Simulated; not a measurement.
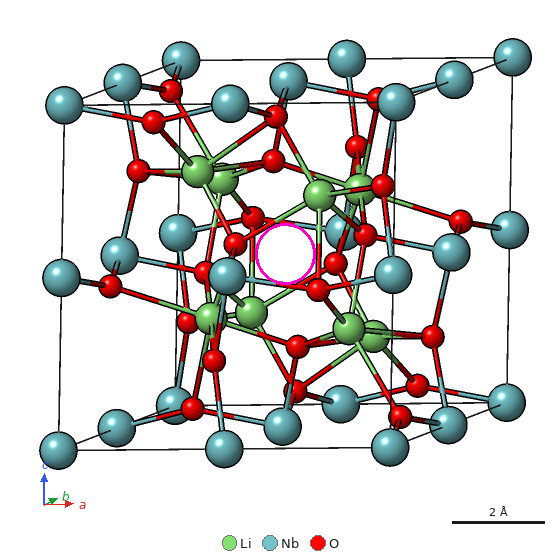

The crystal in a ball-and-stick representation, seen slightly off an axis. Lines trace the edges of the supercell. The host is LiNbO3, in a cell of 40 sites, and the cell is neutral. A ring marks the defect's site.

### Describe the defect.

A niobium vacancy. Around the empty site lie six O and two Li at about 2.1 to 2.3 Å.

Method: DFT PBE, scalar-relativistic, plane waves, PAW; an energy cutoff of 420 eV, 2×2×2 k-mesh, Gaussian smearing of 0.01 eV, collinear spins.

### Does the cell have a net magnetic moment?

Yes, a net moment of 5.0 μB per cell in this solution.

The atoms were relaxed in the host's cell with the program, DFT PBE, scalar-relativistic, plane waves, PAW.

The PBE relaxation behind this (39 atoms in its input) took 12 s of wall time on 4 threads of Intel Xeon 6975P-C (Granite Rapids), with a peak memory of 1.7 GiB. The machine was shared, so the time is rough. The program was a development build.
